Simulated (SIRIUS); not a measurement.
# TiNi (P1) in SIRIUS: single point with PBEsol

Aim: the single point of TiNi with PBEsol.

Program: SIRIUS 7.12.0. These are calculated values, not measurements. Logs are shortened: lines on timing, memory, paths and dates and some standing lists are left out, and cuts for length are marked. The log counts tension as positive stress, the text compression.

## (1) The cell of the first run

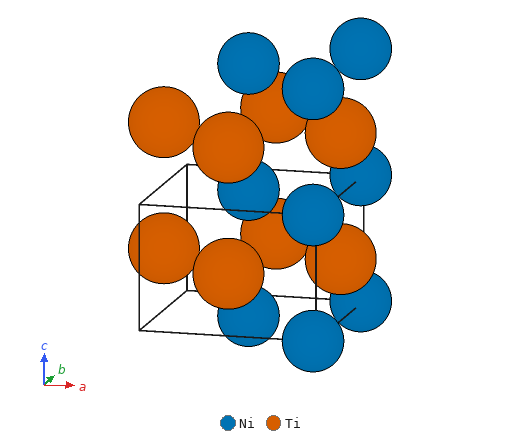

The structure, seen slightly off an axis (nickel blue, titanium orange).

The cell comes from a database or a generator and needn't be the stable form of this composition.

## (2) Single point, PBEsol, collinear spin, ferromagnetic start (atoms moved at random)

The input, sirius.json:

```json
{
  "control": {
    "processing_unit": "cpu",
    "std_evp_solver_name": "lapack",
    "gen_evp_solver_name": "lapack",
    "verbosity": 2,
    "print_forces": true,
    "ortho_rf": true,
    "use_second_variation": true,
    "rmt_max": 3.0,
    "num_bands_to_print": 24,
    "save_wf": true
  },
  "parameters": {
    "electronic_structure_method": "full_potential_lapwlo",
    "xc_functionals": ["XC_GGA_X_PBE_SOL", "XC_GGA_C_PBE_SOL"],
    "core_relativity": "dirac",
    "valence_relativity": "iora",
    "num_fv_states": 30,
    "smearing": "fermi_dirac",
    "smearing_width": 0.0018374661,
    "pw_cutoff": 20,
    "gk_cutoff": 3.86,
    "lmax_apw": 10,
    "lmax_rho": 8,
    "lmax_pot": 8,
    "num_mag_dims": 1,
    "auto_rmt": 0,
    "ngridk": [9, 9, 9],
    "shiftk": [0, 0, 0],
    "num_dft_iter": 80,
    "energy_tol": 1e-07,
    "density_tol": 1e-05,
    "use_symmetry": true
  },
  "settings": {"tol_ne": 1e-10},
  "iterative_solver": {"type": "exact"},
  "mixer": {"type": "anderson", "beta": 0.4, "max_history": 8},
  "unit_cell": {
    "lattice_vectors": [[5.646626628, 0.0, 0.0], [0.0, 5.646626628, 0.0], [0.0, 0.0, 5.646626628]],
    "atom_types": ["Ni", "Ti"],
    "atom_files": {"Ni": "Ni.json", "Ti": "Ti.json"},
    "atoms": {
      "Ni": [[-0.018865, 0.00126, -0.013362, 0.0, 0.0, 1.0]],
      "Ti": [[0.501871, 0.495151, 0.509553, 0.0, 0.0, 1.0]]
    }
  }
}
```

The input, Ni.json:

```json
{
  "name": "nickel",
  "symbol": "Ni",
  "number": 28,
  "mass": 58.6934,
  "rmin": 1e-06,
  "rmt": 2.28,
  "nrmt": 800,
  "rinf": 14.89,
  "core": "1s2s2p",
  "valence": [
    {"basis": [{"enu": 0.12, "dme": 0, "n": 0, "auto": 0}, {"enu": 0.12, "dme": 1, "n": 0, "auto": 0}]},
    {"l": 0, "n": 1, "basis": [{"enu": 0.22, "dme": 0, "n": 0, "auto": 0}]},
    {"l": 1, "n": 2, "basis": [{"enu": 0.22, "dme": 0, "n": 0, "auto": 0}]},
    {"l": 2, "n": 3, "basis": [{"enu": 0.2091, "dme": 0, "n": 0, "auto": 0}]},
    {"l": 3, "n": 4, "basis": [{"enu": 0.22, "dme": 0, "n": 0, "auto": 0}]}
  ],
  "lo": [
    {"l": 0, "basis": [{"enu": 0.22, "dme": 0, "n": 0, "auto": 0}, {"enu": 0.22, "dme": 1, "n": 0, "auto": 0}]},
    {
      "l": 0,
      "basis": [{"enu": -3.6166, "dme": 0, "n": 3, "auto": 1}, {"enu": -3.6166, "dme": 1, "n": 3, "auto": 1}]
    },
    {
      "l": 0,
      "basis": [{"enu": -3.6166, "dme": 1, "n": 3, "auto": 1}, {"enu": 0.22, "dme": 0, "n": 0, "auto": 0}]
    },
    {"l": 0, "basis": [{"enu": 0.22, "dme": 0, "n": 0, "auto": 0}, {"enu": 3.2979, "dme": 0, "n": 0, "auto": 0}]},
    {"l": 1, "basis": [{"enu": 0.22, "dme": 0, "n": 0, "auto": 0}, {"enu": 0.22, "dme": 1, "n": 0, "auto": 0}]},
    {
      "l": 1,
      "basis": [{"enu": -2.1809, "dme": 0, "n": 3, "auto": 1}, {"enu": -2.1809, "dme": 1, "n": 3, "auto": 1}]
    },
    {
      "l": 1,
      "basis": [{"enu": -2.1809, "dme": 1, "n": 3, "auto": 1}, {"enu": 0.22, "dme": 0, "n": 0, "auto": 0}]
    },
    {"l": 1, "basis": [{"enu": 0.22, "dme": 0, "n": 0, "auto": 0}, {"enu": 3.7596, "dme": 0, "n": 0, "auto": 0}]},
    {
      "l": 2,
      "basis": [{"enu": 0.2091, "dme": 0, "n": 0, "auto": 0}, {"enu": 0.2091, "dme": 1, "n": 0, "auto": 0}]
    },
    {
      "l": 2,
      "basis": [{"enu": 0.2091, "dme": 1, "n": 0, "auto": 0}, {"enu": 0.2091, "dme": 2, "n": 0, "auto": 0}]
    },
    {"l": 2, "basis": [{"enu": 0.2091, "dme": 0, "n": 0, "auto": 0}, {"enu": 3.21, "dme": 0, "n": 0, "auto": 0}]},
    {"l": 3, "basis": [{"enu": 0.22, "dme": 0, "n": 0, "auto": 0}, {"enu": 0.22, "dme": 1, "n": 0, "auto": 0}]},
    {"l": 3, "basis": [{"enu": 0.22, "dme": 0, "n": 0, "auto": 0}, {"enu": 3.5672, "dme": 0, "n": 0, "auto": 0}]}
  ],
  "free_atom": [... radial grid and density of the free atom, the start of the SCF ...]
}
```

The input, Ti.json:

```json
{
  "name": "titanium",
  "symbol": "Ti",
  "number": 22,
  "mass": 47.867,
  "rmin": 1e-06,
  "rmt": 2.28,
  "nrmt": 800,
  "rinf": 17.51,
  "core": "1s2s2p",
  "valence": [
    {"basis": [{"enu": 0.12, "dme": 0, "n": 0, "auto": 0}, {"enu": 0.12, "dme": 1, "n": 0, "auto": 0}]},
    {"l": 0, "n": 1, "basis": [{"enu": 0.22, "dme": 0, "n": 0, "auto": 0}]},
    {"l": 1, "n": 2, "basis": [{"enu": 0.22, "dme": 0, "n": 0, "auto": 0}]},
    {"l": 2, "n": 3, "basis": [{"enu": 0.22, "dme": 0, "n": 0, "auto": 0}]},
    {"l": 3, "n": 4, "basis": [{"enu": 0.22, "dme": 0, "n": 0, "auto": 0}]}
  ],
  "lo": [
    {"l": 0, "basis": [{"enu": 0.22, "dme": 0, "n": 0, "auto": 0}, {"enu": 0.22, "dme": 1, "n": 0, "auto": 0}]},
    {
      "l": 0,
      "basis": [{"enu": -1.9003, "dme": 0, "n": 3, "auto": 1}, {"enu": -1.9003, "dme": 1, "n": 3, "auto": 1}]
    },
    {
      "l": 0,
      "basis": [{"enu": -1.9003, "dme": 1, "n": 3, "auto": 1}, {"enu": 0.22, "dme": 0, "n": 0, "auto": 0}]
    },
    {"l": 0, "basis": [{"enu": 0.22, "dme": 0, "n": 0, "auto": 0}, {"enu": 3.2979, "dme": 0, "n": 0, "auto": 0}]},
    {"l": 1, "basis": [{"enu": 0.22, "dme": 0, "n": 0, "auto": 0}, {"enu": 0.22, "dme": 1, "n": 0, "auto": 0}]},
    {
      "l": 1,
      "basis": [{"enu": -1.0403, "dme": 0, "n": 3, "auto": 1}, {"enu": -1.0403, "dme": 1, "n": 3, "auto": 1}]
    },
    {
      "l": 1,
      "basis": [{"enu": -1.0403, "dme": 1, "n": 3, "auto": 1}, {"enu": 0.22, "dme": 0, "n": 0, "auto": 0}]
    },
    {"l": 1, "basis": [{"enu": 0.22, "dme": 0, "n": 0, "auto": 0}, {"enu": 3.7596, "dme": 0, "n": 0, "auto": 0}]},
    {"l": 2, "basis": [{"enu": 0.22, "dme": 0, "n": 0, "auto": 0}, {"enu": 0.22, "dme": 1, "n": 0, "auto": 0}]},
    {"l": 2, "basis": [{"enu": 0.22, "dme": 1, "n": 0, "auto": 0}, {"enu": 0.22, "dme": 2, "n": 0, "auto": 0}]},
    {"l": 2, "basis": [{"enu": 0.22, "dme": 0, "n": 0, "auto": 0}, {"enu": 3.2209, "dme": 0, "n": 0, "auto": 0}]},
    {"l": 3, "basis": [{"enu": 0.22, "dme": 0, "n": 0, "auto": 0}, {"enu": 0.22, "dme": 1, "n": 0, "auto": 0}]},
    {"l": 3, "basis": [{"enu": 0.22, "dme": 0, "n": 0, "auto": 0}, {"enu": 3.5672, "dme": 0, "n": 0, "auto": 0}]}
  ],
  "free_atom": [... radial grid and density of the free atom, the start of the SCF ...]
}
```

The input, sirius_start.json:

```json
{
  "control": {
    "processing_unit": "cpu",
    "std_evp_solver_name": "lapack",
    "gen_evp_solver_name": "lapack",
    "verbosity": 1,
    "print_forces": false,
    "ortho_rf": true,
    "use_second_variation": true,
    "rmt_max": 3.0,
    "num_bands_to_print": 24,
    "save_wf": false
  },
  "parameters": {
    "electronic_structure_method": "full_potential_lapwlo",
    "xc_functionals": ["XC_LDA_X", "XC_LDA_C_PW"],
    "core_relativity": "dirac",
    "valence_relativity": "iora",
    "num_fv_states": 30,
    "smearing": "fermi_dirac",
    "smearing_width": 0.0055123983,
    "pw_cutoff": 20,
    "gk_cutoff": 3.09,
    "lmax_apw": 10,
    "lmax_rho": 8,
    "lmax_pot": 8,
    "num_mag_dims": 1,
    "auto_rmt": 0,
    "ngridk": [4, 4, 4],
    "shiftk": [0, 0, 0],
    "num_dft_iter": 30,
    "energy_tol": 0.01,
    "density_tol": 0.05,
    "use_symmetry": true
  },
  "settings": {"tol_ne": 1e-10},
  "iterative_solver": {"type": "exact"},
  "mixer": {"type": "anderson", "beta": 0.4, "max_history": 8},
  "unit_cell": {
    "lattice_vectors": [[5.646626628, 0.0, 0.0], [0.0, 5.646626628, 0.0], [0.0, 0.0, 5.646626628]],
    "atom_types": ["Ni", "Ti"],
    "atom_files": {"Ni": "Ni.json", "Ti": "Ti.json"},
    "atoms": {
      "Ni": [[-0.018865, 0.00126, -0.013362, 0.0, 0.0, 1.0]],
      "Ti": [[0.501871, 0.495151, 0.509553, 0.0, 0.0, 1.0]]
    }
  }
}
```

Potentials or basis: all-electron FP-LAPW, apw+lo standard.

Started as:

```sh
> OMP_NUM_THREADS=1 sirius.scf --input=sirius_start.json --output=start.json
> OMP_NUM_THREADS=1 sirius.scf --input=sirius.json --output=output.json --task=1
```

The log of the run:

```text
[info] SIRIUS version : 7.12.0
[info] number of MPI ranks           : 1
[info] MPI grid                      : 1 1
[info] maximum number of OMP threads : 1
[fft] FFT context for density and potential
[fft] =====================================
[fft]   plane wave cutoff                     : 20
[fft]   grid size                             : 40 40 40   total : 64000
[fft]   grid limits                           : -19 20   -19 20   -19 20
[fft]   number of G-vectors within the cutoff : 24303
[fft]   number of G-shells                    : 672
[fft] FFT context for coarse grid
[fft] =====================================
[fft]   plane wave cutoff                     : 7.72
[fft]   grid size                             : 16 16 16   total : 4096
[fft]   grid limits                           : -7 8   -7 8   -7 8
[fft]   number of G-vectors within the cutoff : 1365
[fft]   number of G-shells                    : 56
[unit cell] lattice vectors
[unit cell]   a1 :       5.6466266280      0.0000000000      0.0000000000
[unit cell]   a2 :       0.0000000000      5.6466266280      0.0000000000
[unit cell]   a3 :       0.0000000000      0.0000000000      5.6466266280
[unit cell] reciprocal lattice vectors
[unit cell]   b1 :       1.1127325607      0.0000000000      0.0000000000
[unit cell]   b2 :       0.0000000000      1.1127325607      0.0000000000
[unit cell]   b3 :       0.0000000000      0.0000000000      1.1127325607
[unit cell] unit cell volume :       180.03925844 [a.u.^3]
[unit cell] 1/sqrt(omega)    :         0.07452747
[unit cell] MT volume        :        99.29403192 (55.15%)
[unit cell] IT volume        :        80.74522652 (44.85%)
[unit cell] number of atom types : 2
[unit cell] type id : 0 symbol : Ni mt_radius :   2.280000 num_atoms : 1
[unit cell] type id : 1 symbol : Ti mt_radius :   2.280000 num_atoms : 1
[unit cell] total number of atoms : 2
[unit cell] number of symmetry classes : 2
[unit cell] atom id  type id  class id             position                      vector_field
[unit cell] ------------------------------------------------------------------------------------------
[unit cell]      0        0        0     -0.01886   0.00126  -0.01336      0.00000   0.00000   1.00000
[unit cell]      1        1        1      0.50187   0.49515   0.50955      0.00000   0.00000   1.00000
[unit cell] atom id         position (Cartesian, a.u.)
[unit cell] ---------------------------------------------
[unit cell]      0      -0.106524    0.007115   -0.075450
[unit cell]      1       2.833878    2.795933    2.877256
[... 702 lines left out ...]
[diagonalize]            -3.514032   -2.062848   -2.062538   -2.062296   -1.759473   -0.898153   -0.887834   -0.887752    0.144530    0.177083    0.187375    0.204456    0.214436    0.220210    0.273635    0.314599    0.342704    0.373041    0.407916    0.470057    0.751268    0.769598    0.847174    0.853094
[generate_core_charge_density] atom class : 0
[generate_core_charge_density]   n,l,k : 1 0 1  energy :        -300.92320421
[generate_core_charge_density]   n,l,k : 2 0 1  energy :         -35.50200909
[generate_core_charge_density]   n,l,k : 2 1 1  energy :         -30.91173938
[generate_core_charge_density]   n,l,k : 2 1 2  energy :         -30.26991508
[generate_core_charge_density] atom class : 1
[generate_core_charge_density]   n,l,k : 1 0 1  energy :        -178.14837480
[... 52 lines left out ...]
[find] valence_eval_sum               :     -24.72708059
[find] core_eval_sum                  :   -1344.45432090
[find] kinetic energy                 :    2404.21369920
[find] enuc                           :   -2854.23367263
[find] <rho|V^{XC}>                   :    -135.55444359
[find] <rho|E^{XC}>                   :    -103.51433829
[find] <mag|B^{XC}>                   :      -0.00000000
[find] <rho|V^{H}>                    :   -3637.84065709
[find] smearing (-TS)                 :      -0.00109365
[find] SCF correction                 :      -0.00004098
[find] Total energy                   :   -2372.45468124 (Ha),   -4744.90936249 (Ry)
[find] Free energy (E-TS)             :   -2372.45577489 (Ha),   -4744.91154978 (Ry)
[find] band gap (eV)                  :       0.00000000
[find] Efermi                         :       0.32554697
[find] iteration : 13, RMS (target) : 6.6021e-06 (1.0000e-05) , energy difference (target) : 6.3887e-09 (1.0000e-07)
[find] converged after 14 SCF iterations!
[find] Charges and magnetic moments
[find] --------------------------------------------------------------------------------
[find] atom      charge    core leakage                 moment                |moment|
[find] --------------------------------------------------------------------------------
[find]    0   27.141946    2.553120e-13  [  0.00000,   0.00000,  -0.00002]    0.000017
[find]    1   20.130885    2.353028e-09  [  0.00000,   0.00000,  -0.00002]    0.000021
[find] total core leakage    : 2.35328301e-09
[find] interstitial charge   : 2.727168
[find] interstitial moment   : [  0.00000,   0.00000,  -0.00001], magnitude : 0.000015
[find] total charge          : 49.999999
[find] total moment          : [  0.00000,   0.00000,  -0.00005], magnitude : 0.000052
[find] Energy
[find] --------------------------------------------------------------------------------
[find] valence_eval_sum               :     -24.72708059
[find] core_eval_sum                  :   -1344.45432090
[find] kinetic energy                 :    2404.21369920
[find] enuc                           :   -2854.23367263
[find] <rho|V^{XC}>                   :    -135.55444359
[find] <rho|E^{XC}>                   :    -103.51433829
[find] <mag|B^{XC}>                   :      -0.00000000
[find] <rho|V^{H}>                    :   -3637.84065709
[find] smearing (-TS)                 :      -0.00109365
[find] SCF correction                 :      -0.00004098
[find] Total energy                   :   -2372.45468124 (Ha),   -4744.90936249 (Ry)
[find] Free energy (E-TS)             :   -2372.45577489 (Ha),   -4744.91154978 (Ry)
[find] band gap (eV)                  :       0.00000000
[find] Efermi                         :       0.32554697
[ground_state]
[ground_state] ==== total Forces in Ha/bohr =====
[ground_state] atom:    0, force:       0.0048703     -0.0014470      0.0053709
[ground_state] atom:    1, force:      -0.0048645      0.0014454     -0.0053644
[ground_state] ==== contribution from density =====
[ground_state] atom:    0, force:      -0.0275438      0.0082452     -0.0303246
[ground_state] atom:    1, force:       0.0030860     -0.0009456      0.0033697
[ground_state] ==== contribution from Hartree potential =====
[ground_state] atom:    0, force:       0.0433591     -0.0129521      0.0477600
[ground_state] atom:    1, force:      -0.0159499      0.0047897     -0.0175373
[ground_state] ==== contribution from IBS =====
[ground_state] atom:    0, force:      -0.0109449      0.0032598     -0.0120644
[ground_state] atom:    1, force:       0.0079994     -0.0023988      0.0088032
```

It took 8.3 min on 1 thread of Arm Neoverse V1, shared host; peak memory 1.6 GiB.

Results:

```
Free energy                                       : -64557.8104 eV
Largest force                                     : 0.380 eV/Å
Band gap on the k mesh                            : none (metal or under the smearing width)
Net moment                                        : 0.00 μB per cell
All electrons inside the program's atomic spheres : Ni 27.14; Ti 20.13 (radii Ni 2.28, Ti 2.28 bohr)
```

Forces in eV/Å, atoms in the order of the input:
```
Ni   0.250 -0.074  0.276
Ti  -0.250  0.074 -0.276
```

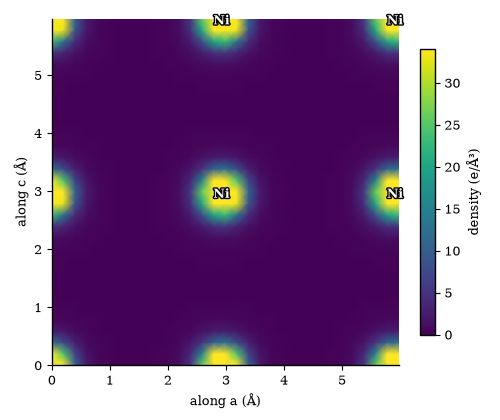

Electron density as the program wrote it (all-electron density) in the ac plane at y = 0.001 (fractional), which holds Ni.
